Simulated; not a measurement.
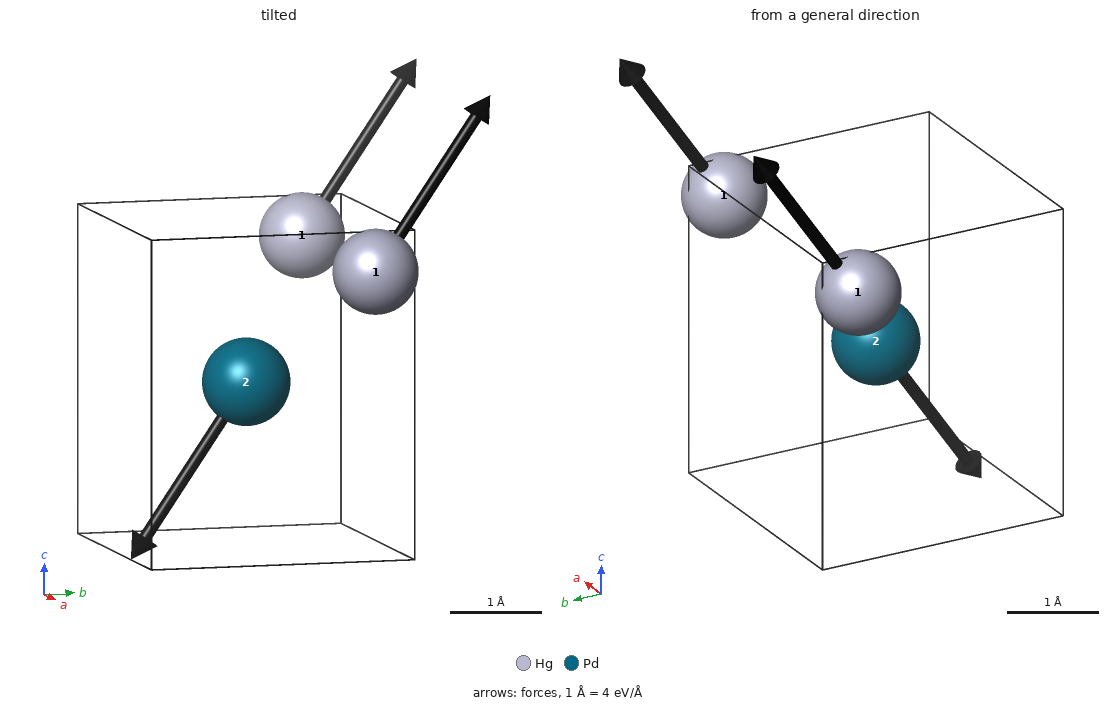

Spheres-only drawing of the structure, looking slightly off an axis and from a general direction. The simulation cell is drawn as a box. The arrows are the computed forces on the atoms.

System: HgPd. All computed values are from the program, DFT PBEsol, scalar-relativistic, plane waves, PAW. Settings: a kinetic-energy cutoff of 420 eV, k-points on a 16×16×14 grid, Gaussian smearing of 0.15 eV, no spin polarisation.

**Would an optimiser stop at this geometry?**

No. The atoms still feel forces of up to about 7.6 eV/Å, far above a usual threshold of 0.01 to 0.03 eV/Å.

**Name the atom under the greatest force.**

Hg1 and Pd2, about 7.6 eV/Å.

The structure comes from a structure as deposited in the Crystallography Open Database. The cell was then strained or its atoms displaced on purpose. It went into a calculation with the program.

The PBEsol single point behind this (2 atoms in its input) took 89 s (wall time) on one thread of Arm Neoverse V1, with a peak memory of 0.92 GiB. The host was shared with other jobs. The program was a development build.
